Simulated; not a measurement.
Input file:

```
crystal:
  lattice:
    - [-1.83599163, 1.83599163, 1.67940402]
    - [1.83599163, -1.83599163, 1.67940402]
    - [1.83599163, 1.83599163, -1.67940402]
  atoms:
    - { symbol: Mg, position: [0.0, 0.0, 0.0] }
basis:
  ecutwfc: 420
  fft_grid_basis: typed
kpoints:
  mp_grid: { grid: [14, 14, 14] }
hamiltonian:
  xc: pbe
  pseudopotentials: { kind: paw }
scf:
  occupations: { method: gaussian, width: 0.05 }
output:
  forces: true
  stress: true
  eigenvalues: true
  bader: true
  write_density: true
  volumetric_format: npy
  elf: true
```

Launched as:

```sh
dft run input.yaml --threads 1 --pin off --max-ram 2560MiB --backend cpu --events-out ev --progress --plain --runs-dir out
```

The picture shows the conventional cell (a = 3.67 Å, b = 3.67 Å, c = 3.36 Å, α = 90.00°, β = 90.00°, γ = 90.00°).

Space group I4/mmm. This isn't the usual form at ambient conditions. The cell comes from a database of computed structures, not from a measurement.

These are results of an electronic-structure code, DFT PBE, scalar-relativistic, plane waves, PAW, not measurements.

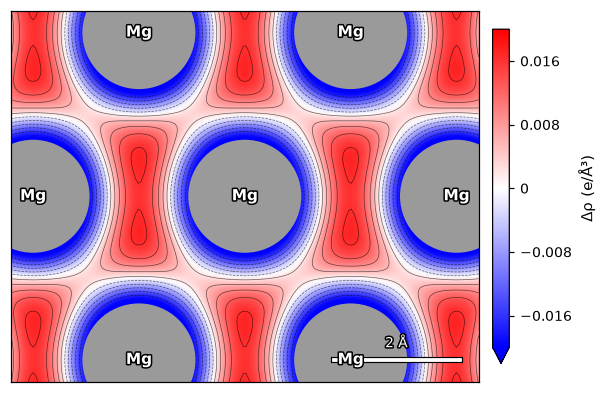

Mg. Deformation density (self-consistent density less superposed neutral spherical atoms): a map on the (110) plane of the conventional cell, with grey discs over the atomic cores. Cores are masked to 0.9 Å (Mg).

The plotted fields are those of the smooth pseudo-waves, so they aren't physical inside the PAW spheres.

Read the map: where is density gained and where lost?

Answer. Mg–Mg (3.09 Å): Δρ is about zero at the midpoint.
- Over the whole cell, outside the masked cores, the largest gain, 0.018 e/Å³, lies 1.9 Å from a magnesium nucleus, and the largest loss lies at the edge of the masked core of Mg.
- The rearranged charge, half the integral of |Δρ|, is about 0.13 e an atom.

Run time: the run behind this took 12 s on one thread of Arm Neoverse N1, with a peak memory of 0.31 GiB. The host was shared, and the program was a development build.
